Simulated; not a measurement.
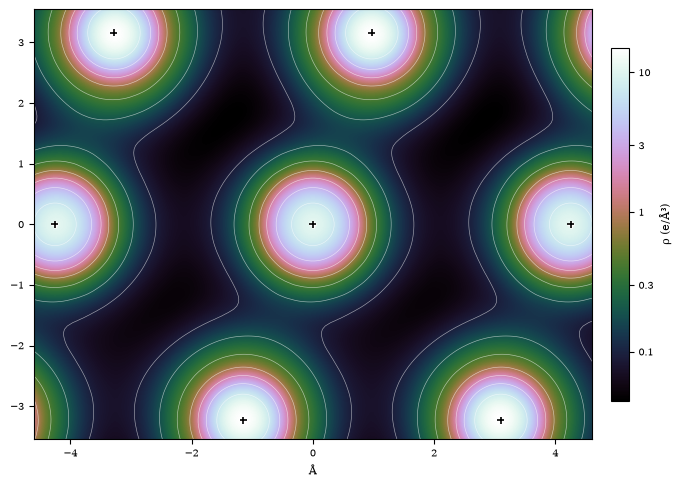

The valence charge density (pseudo) on a plane through atoms (crosses mark nuclei in the plane).

Method: DFT LDA, scalar-relativistic, plane waves, PAW.

Candidates:
A. CdHg2Te4, a = 4.22 Å, b = 4.22 Å, c = 10.92 Å, α = 90.00°, β = 90.00°, γ = 90.00°. Space group P-4m2; a structure from a database of computed crystals, not necessarily the ambient phase; PAW files of the earlier set (soft_1).
B. InSb, a = 3.01 Å, b = 6.03 Å, c = 3.01 Å, α = 90.00°, β = 90.00°, γ = 90.00°. Space group Pm; a point of a scan over the structure, not its minimum; a structure from a database of computed crystals, not necessarily the ambient phase; PAW files of the earlier set (soft_1).

> Which candidate gave the map?

Candidate B: InSb on the (111) plane of the conventional cell, which holds In and Sb. In–Sb (3.31 Å): ρ is about 0.16 e/Å³ halfway. In–Sb (3.44 Å): the density is about 0.13 e/Å³ at the midpoint.

Wall times: LDA single point (2 atoms), 61 s on 2 threads; LDA cell relaxation (7 atoms), 71 s on 4 threads. They ran on Arm Neoverse N1. This isn't a like-for-like benchmark. The hosts were shared, and the program was a development build.
